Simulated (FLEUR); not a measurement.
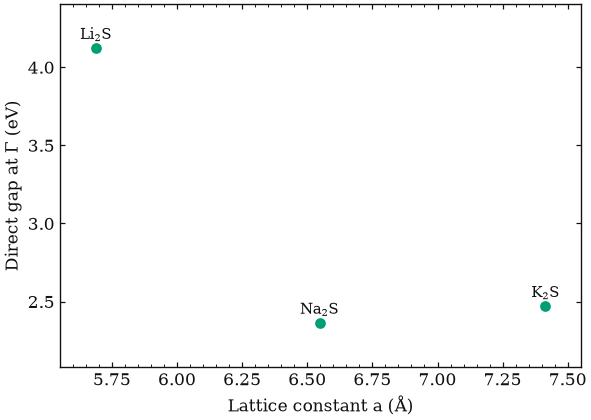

Direct gap at Γ, for three antifluorite-type crystals against the lattice constant, each in its database cell. All by FLEUR with PBEsol, without spin-orbit coupling, no moments; potentials: all-electron.

### How does the value at Γ change from Li to K?

Li2S 4.12, Na2S 2.36 and K2S 2.47 eV: it doesn't move in one direction down the group.

| compound | a (Å) | k mesh | Γ (eV) | smallest gap found (eV) |
| --- | --- | --- | --- | --- |
| Li2S | 5.689 | 8×8×8 | 4.12 | 3.22 |
| Na2S | 6.547 | 7×7×7 | 2.36 | 2.36 |
| K2S | 7.414 | 6×6×6 | 2.47 | 2.27 |

LDA, GGA and most meta-GGA functionals understate gaps. K2S: the cell is a database's computed one. The cells aren't all at rest for this functional, so they lie at different pressures. In Li2S and K2S the smallest gap is indirect or lies off these points.

Time and hardware: 3 timed runs behind this (PBEsol single point; inputs of 3 atoms) took 17 to 32 s of wall time each, on 4 MPI ranks of Arm Neoverse V1 or Arm Neoverse V2. The hosts were shared with other jobs.
